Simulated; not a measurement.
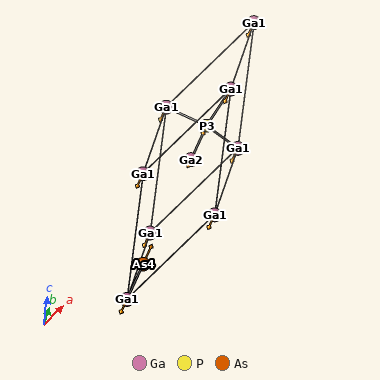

The system is Ga₂AsP (R3m, No. 160; 4 atoms in the cell); the picture shows the reference structure; orange arrows give the pattern of the mode. 
- The energy is mapped over a normal mode and a strain (zone-centre modes of the 4-atom cell of this scan).
- First axis: amplitude of mode 7 (240 cm⁻¹), largest displacement in the unstrained cell. Second axis: equal normal strain along x and y.
- Nothing is relaxed (the pattern is fixed in fractional coordinates).
- Grid: 5 × 5 points.
- Points are written as (first, second).
- Energies: meV per cell, counted from the lowest grid point.
- The calculation used an electronic-structure code, DFT PBE, scalar-relativistic, plane waves, PAW. Settings: cutoff 420 eV, k-mesh 9×9×9, gaussian smearing 0.05 eV, no spin polarisation.

Its coordinates:

```xyz
4
Lattice="1.9884 1.1480 6.4980 -1.9884 1.1480 6.4980 0.0000 -2.2960 6.4980" Properties=species:S:1:pos:R:3 pbc="T T T"
Ga    0.0000    0.0000   19.4445
Ga    0.0000    0.0000    9.7983
P     0.0000    0.0000   12.1848
As    0.0000    0.0000    2.4340
```

Range: amplitude of mode 7 (240 cm⁻¹), largest displacement in the unstrained cell from −0.111 to 0.111 Å; equal normal strain along x and y from −4 to 4 %.

What landscape does the calculation give?

The lowest grid point is at (0.000 Å, 0 %). No other kind of well shows on this grid. The highest grid point, (0.111 Å, −4 %), lies 396 meV above the lowest.

| second ↓, first → | −0.111 | −0.056 | 0.000 | 0.056 | 0.111 |
| --- | --- | --- | --- | --- | --- |
| 4 | 360 | 206 | 145 | 156 | 222 |
| 2 | 238 | 91 | 39 | 60 | 138 |
| 0 | 178 | 41 | 0 | 34 | 127 |
| −2 | 193 | 69 | 44 | 95 | 206 |
| −4 | 299 | 194 | 189 | 262 | 396 |

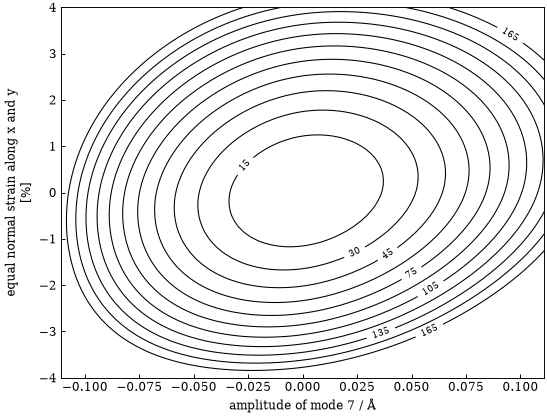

Drawn: contour lines labelled in meV (none above 165). Between grid points the surface is interpolated.

Each point was launched as `dft run input.yaml --threads 1 --pin off --max-ram 2048MiB --backend cpu --events-out ev --progress --plain --runs-dir out`. Time for the 25 points that were run: 5.3 min on 1 thread of Intel(R) Xeon(R) Platinum 8488C (Sapphire Rapids), on a shared host.

PAW datasets: the set soft_1.
